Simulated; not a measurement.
**What a change does: single-point calculation on Al3GaN4**

System: Al3GaN4 (8 atoms in the cell).
Method of run 1: DFT r2SCAN, scalar-relativistic, plane waves, PAW, no spin polarisation.

The structure derives from a Materials Project entry. Text and figures count atoms from 1; the logs count them from 0 in places.

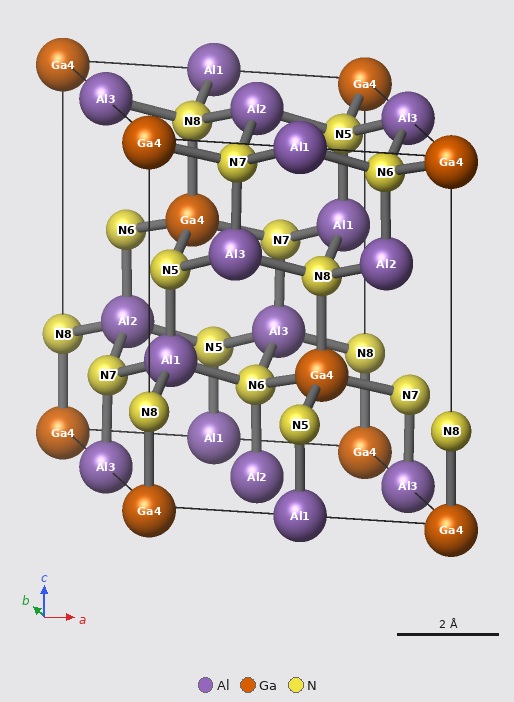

Fig. 1: The structure (ball-and-stick view of the cell 3 times as large as that of the calculation, set on its symmetry axes, seen slightly off an axis; atoms are numbered from 1 in the order of the input). An atom can appear more than once, as a periodic image. Near neighbours in the periodic cell (some may lie outside the picture): Al has 4 N at 1.89 Å; Ga has 4 N at 1.92 to 2.05 Å; N has 3 Al at 1.89 Å and 1 Ga at 1.92 to 2.05 Å.

The input, run 1:
```yaml
crystal:
  lattice:
    - [4.4012372935, 0.0, 0.0]
    - [0.0, 4.4012372935, 0.0]
    - [0.0, 0.0, 4.4012372935]
  atoms:
    - { symbol: Al, position: [0.5, 0.5, 0.0] }
    - { symbol: Al, position: [0.5, 0.0, 0.5] }
    - { symbol: Al, position: [0.0, 0.5, 0.5] }
    - { symbol: Ga, position: [-0.0131179082, -0.0131179082, -0.0131179082] }
    - { symbol: "N", position: [0.7444581597, 0.7444581597, 0.2555418403] }
    - { symbol: "N", position: [0.7444581597, 0.2555418403, 0.7444581597] }
    - { symbol: "N", position: [0.2555418403, 0.7444581597, 0.7444581597] }
    - { symbol: "N", position: [0.2555418403, 0.2555418403, 0.2555418403] }
basis:
  ecutwfc: 500
kpoints:
  mp_grid: { grid: [6, 6, 6] }
hamiltonian:
  xc: r2scan
scf:
  occupations: { method: gaussian, width: 0.05 }
output:
  forces: true
  stress: true
  eigenvalues: true
```

Launched with:
```bash
dft run input.yaml --threads 2 --pin off --max-ram 5120MiB --backend cpu --events-out ev --progress --plain --runs-dir out
```

Hardware: 2 threads of Intel Xeon @ 2.50GHz (Skylake/Cascade Lake), 32 GiB of memory available, shared host.

Output, shortened to warnings, some set-up lines, iterations and results (run 1):
```
Basis set: ecut = 500 eV, 2109 PW (Γ), exchange–correlation on 144×144×144 points (64 copies of the dense FFT grid, shifted against one another)
Symmetry: 6 space group operations
k-points: 32 of 216 (time reversal used)
Initial density: superposition of atomic densities (neutral atoms: chi_scale 0, normalization atom), corrected by the library's trained network
[...]
SCF iter   1: F=—  HF=-6961.357334 eV  |F-HF|=—  |Δ(HF+E_count)|=         —  Δρ=8.38e-3  dr2=4.65e-2  dr2_τ=5.62e-1  ethr=1.77e-3  ⟨swp⟩=7.2  Hψ=4781  notcnv=0
SCF iter   2: F=—  HF=-6961.602027 eV  |F-HF|=—  |Δ(HF+E_count)|=   2.45e-1  Δρ=5.16e-3  dr2=1.81e-2  dr2_τ=3.71e-4  ethr=1.11e-4  ⟨swp⟩=2.2  Hψ=2012  notcnv=0  defer=115
SCF iter   3: F=—  HF=-6961.600019 eV  |F-HF|=—  |Δ(HF+E_count)|=   2.01e-3  Δρ=2.54e-3  dr2=2.60e-3  dr2_τ=2.85e-4  ethr=4.30e-5  ⟨swp⟩=2.0  Hψ=1520  notcnv=0  defer=83
SCF iter   4: F=—  HF=-6961.599178 eV  |F-HF|=—  |Δ(HF+E_count)|=   8.40e-4  Δρ=4.07e-4  dr2=8.52e-5  dr2_τ=3.49e-5  ethr=6.20e-6  ⟨swp⟩=2.5  Hψ=1530  notcnv=0  defer=83
SCF iter   5: F=—  HF=-6961.599195 eV  |F-HF|=—  |Δ(HF+E_count)|=   1.65e-5  Δρ=1.30e-4  dr2=1.37e-5  dr2_τ=6.61e-7  ethr=2.03e-7  ⟨swp⟩=2.7  Hψ=1475  notcnv=0  defer=83
SCF iter   6: F=—  HF=-6961.599198 eV  |F-HF|=—  |Δ(HF+E_count)|=   3.37e-6  Δρ=6.17e-5  dr2=2.82e-6  dr2_τ=3.77e-7  ethr=3.27e-8  ⟨swp⟩=2.0  Hψ=1485  notcnv=0  defer=83
SCF iter   7: F=—  HF=-6961.599198 eV  |F-HF|=—  |Δ(HF+E_count)|=   4.36e-7  Δρ=1.60e-5  dr2=1.86e-7  dr2_τ=1.86e-8  ethr=6.71e-9  ⟨swp⟩=2.1  Hψ=1220  notcnv=0  defer=83
SCF iter   8: F=-6961.599198 eV  HF=-6961.599198 eV  |F-HF|=1.87e-9  |Δ(HF+E_count)|=   1.30e-8  Δρ=4.45e-6  dr2=1.72e-8  dr2_τ=1.50e-9  ethr=2.38e-10  ⟨swp⟩=9.5  Hψ=3763  …
SCF 1 converged in 8 iterations: F = -6961.599198 eV  dr2 = 1.72e-8
SCF converged after 8 iterations
Free energy (F): -6961.599198 eV
Harris-Foulkes:  -6961.599198 eV  (|F-HF|=1.87e-9)
Internal energy: -6961.599198 eV  (E = F + TS)
E sigma→0 (E₀):  -6961.599198 eV
Fermi energy:    9.255455 eV
--- Per-component energies (eV) ---
  E_band       = 5.509697
  E_kinetic    = 728.586941
  E_local      = -3073.889654  (includes V_loc(G=0)·N_el)
  E_nonlocal   = 639.252761
  E_hartree    = 1354.042142
  E_xc         = -418.322880
  E_vxc        = -501.089471  (∫ρ·V_xc dr)
  E_paw        = -3944.473770  (= ΣΔE_a)
  E_vpaw       = -522.475907  (= ΣTr[D̂ρ^β])
  E_aug_tail   = 0.000038  (compensation charges beyond the density's cutoff)
  E_vtau       = 27.043780  (kinetic-family band-sum trace: ∫τ·v_τ [+ j·A + Jᵃ·Aᵃ] dr)
  E_ewald      = -2245.843124
  E_core_change = -0.951652  (= ΣΔE_core)
  E_smearing   = -0.000000  (= −TS)
  E_closure    = 0.000000  (closes the sum)
  Σ components = -6961.599198   (vs F -6961.599198, Δ=0.00e0)
--- Forces (eV/Å), atoms counted from 1 ---
  atom   1  Al    -0.28851084    -0.28851084     0.21567835
  atom   2  Al    -0.28851084     0.21567835    -0.28851084
  atom   3  Al     0.21567835    -0.28851084    -0.28851084
  atom   4  Ga     0.93716538     0.93716538     0.93716538
  atom   5  N     -0.18169136    -0.18169136     0.09038658
  atom   6  N     -0.18169136     0.09038658    -0.18169136
  atom   7  N      0.09038658    -0.18169136    -0.18169136
  atom   8  N     -0.30284445    -0.30284445    -0.30284445
  max |Σ_I F_I| component: 1.85e-5 eV/Å
--- Stress (GPa, compression-positive) ---
        0.290591      -0.748031      -0.748031
       -0.748031       0.290591      -0.748031
       -0.748031      -0.748031       0.290591
  P = ⅓ Tr σ = 0.2906 GPa (2.906 kbar)
```

Run 2 used a changed input.

The two runs side by side:

```csv
quantity,run 1,run 2
outcome,converged,converged
free energy per atom (eV),−870.1999,−870.2034
gap on the mesh (eV),3.49,3.85
pressure (GPa),0.29,0.21
largest force (eV/Å),1.623,1.604
SCF iterations,8,8
irreducible k-points,32,32
plane waves at Γ,2109,2109
wall time (shared host),12 s,12 s
```

Which change of the input explains these differences?

The change (lines with − go, lines with + come):
```diff
-    - { symbol: Ga, position: [-0.0131179082, -0.0131179082, -0.0131179082] }
+    - { symbol: Ga, position: [0.0098384312, 0.0098384312, 0.0098384312] }
```

With the same functional and potentials, run 2 lies 3.5 meV per atom lower. The gap on the mesh goes from 3.49 to 3.85 eV. The number of SCF iterations is the same.

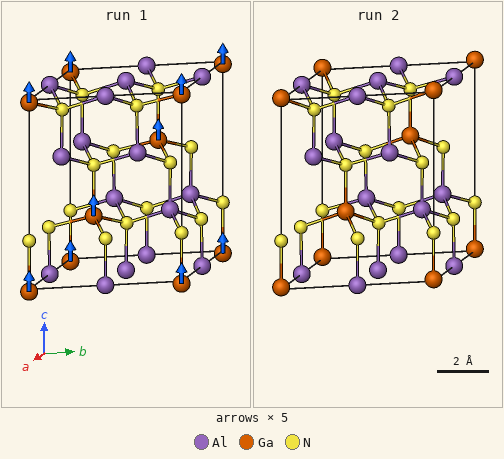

Fig. 2: The two input geometries at one scale (ball-and-stick view of the cell 3 times as large as that of the calculation, set on its symmetry axes, seen slightly off an axis). The blue arrows on the first give the shifts of the atoms relative to the cell, magnified 5 times. The atom that moves furthest is the Ga atom (0.17 Å). Al and N stay in place. The cell doesn't change. Among the contacts that change: Ga–N 2.048 → 1.873 Å, Ga–N 1.917 → 1.974 Å.

Output, shortened to warnings, some set-up lines, iterations and results (run 2):
```
Basis set: ecut = 500 eV, 2109 PW (Γ), exchange–correlation on 144×144×144 points (64 copies of the dense FFT grid, shifted against one another)
Symmetry: 6 space group operations
k-points: 32 of 216 (time reversal used)
Initial density: superposition of atomic densities (neutral atoms: chi_scale 0, normalization atom), corrected by the library's trained network
[...]
SCF iter   1: F=—  HF=-6961.384974 eV  |F-HF|=—  |Δ(HF+E_count)|=         —  Δρ=8.37e-3  dr2=4.64e-2  dr2_τ=5.61e-1  ethr=1.77e-3  ⟨swp⟩=7.3  Hψ=4787  notcnv=0
SCF iter   2: F=—  HF=-6961.629670 eV  |F-HF|=—  |Δ(HF+E_count)|=   2.45e-1  Δρ=5.16e-3  dr2=1.81e-2  dr2_τ=3.65e-4  ethr=1.10e-4  ⟨swp⟩=2.2  Hψ=2005  notcnv=0  defer=118
SCF iter   3: F=—  HF=-6961.627654 eV  |F-HF|=—  |Δ(HF+E_count)|=   2.02e-3  Δρ=2.54e-3  dr2=2.60e-3  dr2_τ=2.85e-4  ethr=4.30e-5  ⟨swp⟩=2.0  Hψ=1501  notcnv=0  defer=86
SCF iter   4: F=—  HF=-6961.626811 eV  |F-HF|=—  |Δ(HF+E_count)|=   8.43e-4  Δρ=4.07e-4  dr2=8.44e-5  dr2_τ=3.47e-5  ethr=6.20e-6  ⟨swp⟩=2.4  Hψ=1460  notcnv=0  defer=86
SCF iter   5: F=—  HF=-6961.626830 eV  |F-HF|=—  |Δ(HF+E_count)|=   1.97e-5  Δρ=1.28e-4  dr2=1.34e-5  dr2_τ=5.70e-7  ethr=2.01e-7  ⟨swp⟩=2.7  Hψ=1482  notcnv=0  defer=86
SCF iter   6: F=—  HF=-6961.626834 eV  |F-HF|=—  |Δ(HF+E_count)|=   3.22e-6  Δρ=5.48e-5  dr2=2.20e-6  dr2_τ=2.24e-7  ethr=3.18e-8  ⟨swp⟩=2.0  Hψ=1482  notcnv=0  defer=86
SCF iter   7: F=—  HF=-6961.626833 eV  |F-HF|=—  |Δ(HF+E_count)|=   2.82e-7  Δρ=1.34e-5  dr2=1.30e-7  dr2_τ=1.71e-8  ethr=5.24e-9  ⟨swp⟩=2.0  Hψ=1428  notcnv=0  defer=86
SCF iter   8: F=-6961.626833 eV  HF=-6961.626833 eV  |F-HF|=8.49e-10  |Δ(HF+E_count)|=   8.36e-9  Δρ=4.05e-6  dr2=1.34e-8  dr2_τ=1.61e-9  ethr=2.38e-10  ⟨swp⟩=9.7  Hψ=3605  …
SCF 1 converged in 8 iterations: F = -6961.626833 eV  dr2 = 1.34e-8
SCF converged after 8 iterations
Free energy (F): -6961.626833 eV
Harris-Foulkes:  -6961.626833 eV  (|F-HF|=8.49e-10)
Internal energy: -6961.626833 eV  (E = F + TS)
E sigma→0 (E₀):  -6961.626833 eV
Fermi energy:    9.365677 eV
--- Per-component energies (eV) ---
  E_band       = 5.647661
  E_kinetic    = 728.552112
  E_local      = -3073.276910  (includes V_loc(G=0)·N_el)
  E_nonlocal   = 639.268378
  E_hartree    = 1353.838271
  E_xc         = -418.308425
  E_vxc        = -501.069177  (∫ρ·V_xc dr)
  E_paw        = -3944.509745  (= ΣΔE_a)
  E_vpaw       = -522.542447  (= ΣTr[D̂ρ^β])
  E_aug_tail   = 0.000038  (compensation charges beyond the density's cutoff)
  E_vtau       = 27.041568  (kinetic-family band-sum trace: ∫τ·v_τ [+ j·A + Jᵃ·Aᵃ] dr)
  E_ewald      = -2246.238899
  E_core_change = -0.951652  (= ΣΔE_core)
  E_smearing   = -0.000000  (= −TS)
  E_closure    = 0.000000  (closes the sum)
  Σ components = -6961.626833   (vs F -6961.626833, Δ=0.00e0)
--- Forces (eV/Å), atoms counted from 1 ---
  atom   1  Al     0.21309046     0.21309046    -0.15485815
  atom   2  Al     0.21309046    -0.15485815     0.21309046
  atom   3  Al    -0.15485815     0.21309046     0.21309046
  atom   4  Ga    -0.92605598    -0.92605598    -0.92605598
  atom   5  N      0.13486879     0.13486879    -0.04996918
  atom   6  N      0.13486879    -0.04996918     0.13486879
  atom   7  N     -0.04996918     0.13486879     0.13486879
  atom   8  N      0.43497974     0.43497974     0.43497974
  max |Σ_I F_I| component: 1.49e-5 eV/Å
--- Stress (GPa, compression-positive) ---
        0.208063       0.906969       0.906969
        0.906969       0.208063       0.906969
        0.906969       0.906969       0.208063
  P = ⅓ Tr σ = 0.2081 GPa (2.081 kbar)
```
